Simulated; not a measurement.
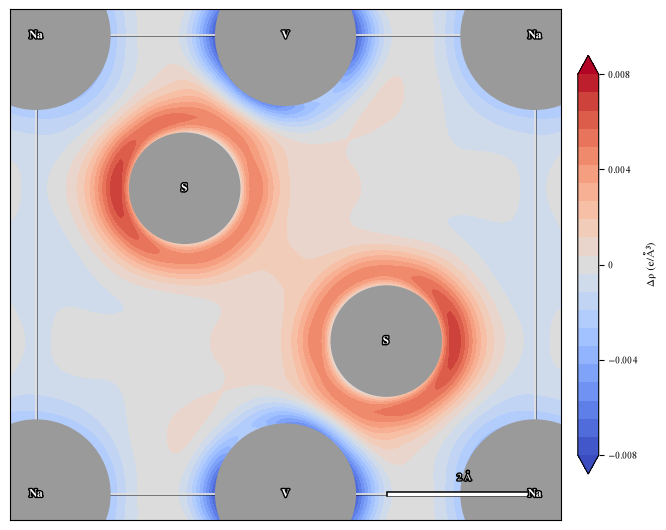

NaVS$_{2}$: difference of two self-consistent densities at the same geometry, ρ(PBEsol) − ρ(LDA), on the (110) plane of the conventional cell. Grey discs cover the cores, where the PAW densities can't be compared. Cores are masked to 1.0 Å (Na), 0.9 Å (V) and 0.7 Å (S).

Space group P-3m1; not relaxed (largest force 0.4 eV/Å); spin-polarised. The cell comes from a database of computed structures, not from a measurement.

Both runs: unnamed code, scalar-relativistic, plane waves and PAW, same cutoff, k-points and PAW files (made with PBE).

```
CELL_PARAMETERS angstrom
3.54919 0.00000 0.00000
-1.77460 3.07369 0.00000
0.00000 0.00000 6.68805
ATOMIC_POSITIONS crystal
Na 0.00000 0.00000 0.50000
V 0.00000 0.00000 0.00000
S 0.66667 0.33333 0.79796
S 0.33333 0.66667 0.20204
```

Question: What differs between the two levels of theory?

Answer: Against LDA, and outside the masked cores, the largest gain, 0.007 e/Å³, lies 0.9 Å from a sulfur nucleus, and the largest loss lies at the edge of the masked core of V.
- Bader charges are Na +0.82, V +1.37 and S −1.09 e with LDA and Na +0.83, V +1.42 and S −1.12 e with PBEsol.
- At this volume the pressure is −6 GPa with LDA and −3 GPa with PBEsol.
- The integrated |spin density| goes from 2.1 to 2.2 μB in the cell of the calculation.

Run times: two timed runs behind this (inputs of 4 atoms) needed 36 s of wall time each, on 2 threads of Arm Neoverse N1. Launch command: `dft run input.yaml --threads 2 --pin off --max-ram 4096MiB --backend cpu --events-out ev --progress --plain --runs-dir out`. The hosts were shared, and the program was a development build.
